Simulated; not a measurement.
System: WSe₂, space group P-6m2 (No. 187).

The given structure:
```yaml
crystal:
  lattice:
    - [3.27090, 0.00000, 0.00000]
    - [-1.63545, 2.83268, 0.00000]
    - [0.00000, 0.00000, 29.18475]
  atoms:
    - { symbol: W, position: [0.66667, 0.33333, 0.00000] }
    - { symbol: W, position: [0.33333, 0.66667, 0.77346] }
    - { symbol: W, position: [0.33333, 0.66667, 0.22654] }
    - { symbol: Se, position: [0.33333, 0.66667, 0.05737] }
    - { symbol: Se, position: [0.66667, 0.33333, 0.83084] }
    - { symbol: Se, position: [0.66667, 0.33333, 0.28383] }
    - { symbol: Se, position: [0.33333, 0.66667, 0.94263] }
    - { symbol: Se, position: [0.66667, 0.33333, 0.71617] }
    - { symbol: Se, position: [0.66667, 0.33333, 0.16916] }
```

Method: one atom of a crystal moved along a line, all else fixed, by plane-wave density functional theory with PAW datasets, free energies less that of the undisturbed cell; scalar-relativistic. Level: PBEsol, no spin polarisation.

```csv
setting,value
wave cutoff,420 eV
k mesh,12×12×1
occupations,Gaussian
smearing width,0.05 eV
k shift,"(0, 0, 0) (mesh steps)"
start,relaxed
moved atom,5
direction,"(0.7071, 0.7071, 0) (Cartesian unit vector)"
```

Predict the energy change and force along the direction (sum over moved atoms) against displacement. The displacement takes the values −0.45, −0.15, 0.00, 0.30, 0.45 Å.

The energy rises on both sides of the starting structure, which is therefore a minimum along this path. The energy change is 0.77 eV/cell at displacement −0.45 Å and 1.02 eV/cell at 0.45 Å; the lowest computed point is at displacement 0.00 Å (0.00 eV/cell). The force along the direction (sum over moved atoms) falls from 3.05 eV/Å at displacement −0.45 Å to −4.70 eV/Å at 0.45 Å, and changes sign near 0.00 Å.

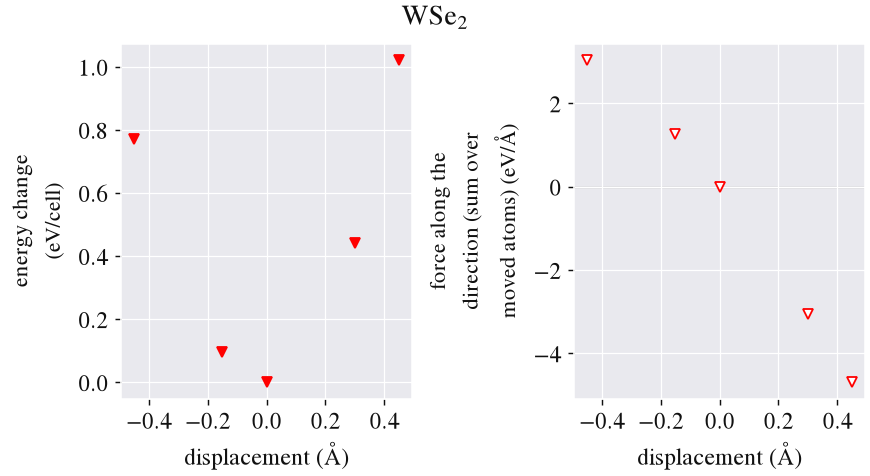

Run times: 5 of the runs behind this (PBEsol single point; inputs of 9 atoms) needed 20 s to 2 min of wall time each (median 72 s), on 2 threads of Arm Neoverse V2. Launch command: `dft run input.yaml --threads 2 --pin off --max-ram 5120MiB --backend cpu --events-out ev --progress --plain --runs-dir out`. The hosts were shared, and the program was a development build.
